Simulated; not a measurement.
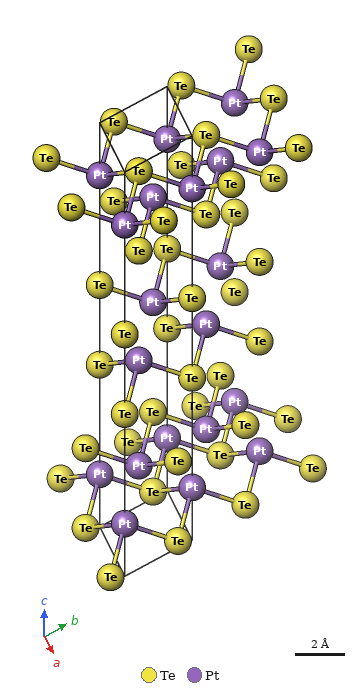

Reference structure: a crystal of TePt (set up in R-3m). The picture is a ball-and-stick view of the conventional cell (3 times the calculation's cell), repeated 1 × 2 × 1 with one cell outlined, seen from a free direction. Lengths and directions refer to the drawn axes.

Level of theory: DFT PBEsol, scalar-relativistic, plane waves, PAW. (plane-wave cutoff 420 eV; k-point mesh 12 × 12 × 12; occupations gaussian; smearing width 0.1 eV; no spin polarisation)

Change: The volume is changed by +3.0 %. The cell's shape and the atoms are relaxed at that volume.

The input:
```yaml
crystal:
  lattice:
    - [2.0015788124, 1.1556120661, 6.6763655675]
    - [-2.0015788124, 1.1556120661, 6.6763655675]
    - [0.0, -2.3112241323, 6.6763655675]
  atoms:
    - { symbol: Te, position: [0.5984785781, 0.5984785781, 0.5984785781] }
    - { symbol: Te, position: [0.4015214219, 0.4015214219, 0.4015214219] }
    - { symbol: Pt, position: [0.86981314, 0.86981314, 0.86981314] }
    - { symbol: Pt, position: [0.13018686, 0.13018686, 0.13018686] }
basis:
  ecutwfc: 420
kpoints:
  mp_grid: { grid: [12, 12, 12] }
hamiltonian:
  xc: pbesol
scf:
  occupations: { method: gaussian, width: 0.1 }
output:
  forces: true
  stress: true
  eigenvalues: true
relax:
  adjacent_minimum: "off"
  f_tol: 0.01
  max_steps: 30
  cell: { stress_tol: 0.1, fix: [volume] }
```

Command:
```bash
dft run input.yaml --threads 1 --pin off --max-ram 2560MiB --backend cpu --events-out ev --progress --plain --runs-dir out
```

Question: Predict the response.

Answer: Energy change: +3.8 meV per atom. The pressure goes from 0.0 to −1.6 GPa. It is metallic before and after. The volume changes by +3.0 %, with a = b 3.964 → 3.981 Å (+0.4 %), c 19.833 → 20.255 Å (+2.1 %). The largest moves relative to the cell, 0.041 Å, are those of Te1 and Te2. Te1 goes along −c. By element the largest moves are Te 0.041 Å, Pt 0.013 Å. Among the bonded contacts that change: Pt–Te 2.598 → 2.606 Å. The space group stays R-3m (No. 166).

Drawn alike, the variant:

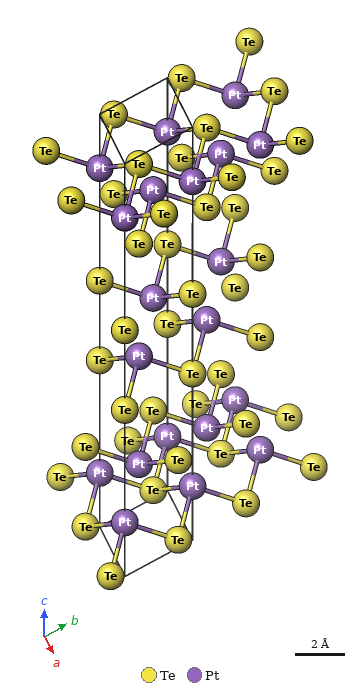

Wall time of the runs with 4 atoms in the input: PBEsol single point, 3.2 min; PBEsol fixed-volume relaxation, 4.2 min. They ran on one thread of Arm Neoverse V1. This isn't a like-for-like benchmark. The hosts were shared, and the program was a development build.
